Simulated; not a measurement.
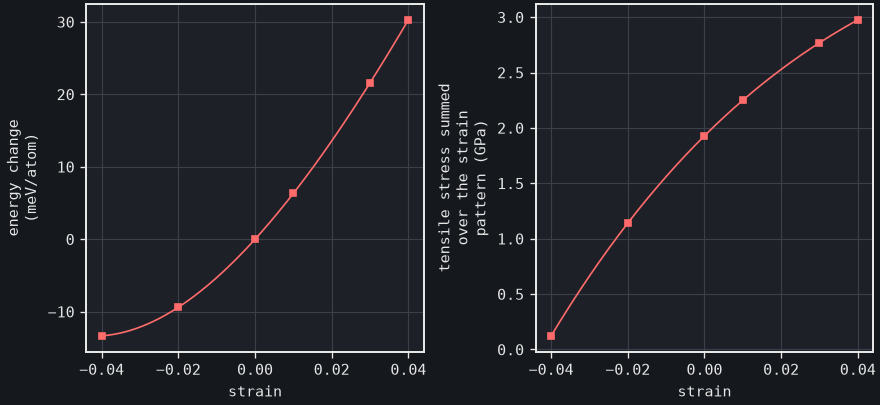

Plotted: energy change and tensile stress summed over the strain pattern against strain for CsPbI₂Br, space group P4/mmm (No. 123).

The given structure:
```yaml
crystal:
  lattice:
    - [6.37530, 0.00000, 0.00000]
    - [0.00000, 6.37530, 0.00000]
    - [0.00000, 0.00000, 5.96222]
  atoms:
    - { symbol: Cs, position: [0.50000, 0.50000, 0.50000] }
    - { symbol: Pb, position: [0.00000, 0.00000, 0.00000] }
    - { symbol: I, position: [0.00000, 0.50000, 0.00000] }
    - { symbol: I, position: [0.50000, 0.00000, 0.00000] }
    - { symbol: Br, position: [0.00000, 0.00000, 0.50000] }
```

Method: homogeneous strain of a crystal along one Voigt pattern with engineering shear, fractional coordinates fixed, by plane-wave density functional theory with PAW datasets, free energies less that of the undisturbed cell; scalar-relativistic. Level: LDA, no spin polarisation.

wave cutoff 420 eV; k mesh 4×4×6; occupations Gaussian; smearing width 0.05 eV; k shift (0, 0, 0) (mesh steps); start as given; strain pattern (0, 0, 1, 0, 0, 0) (xx yy zz yz xz xy with engineering shear).

Does the undistorted structure sit at the bottom of the curve?

No: the energy falls towards negative values, so the start isn't a stationary minimum along this path.

Read off the course of the energy change.

It rises from −13.34 meV/atom at strain −0.04 to 30.29 meV/atom at 0.04.

How does the tensile stress summed over the strain pattern vary with strain?

It rises from 0.123 GPa at strain −0.04 to 2.976 GPa at 0.04.

Caveats: reference crystal is not relaxed.

Cost: 6 of the runs behind this (LDA single point; inputs of 5 atoms) took 24 to 27 s of wall time each (median 26 s), on one thread (processor not recorded). The program was a development build.
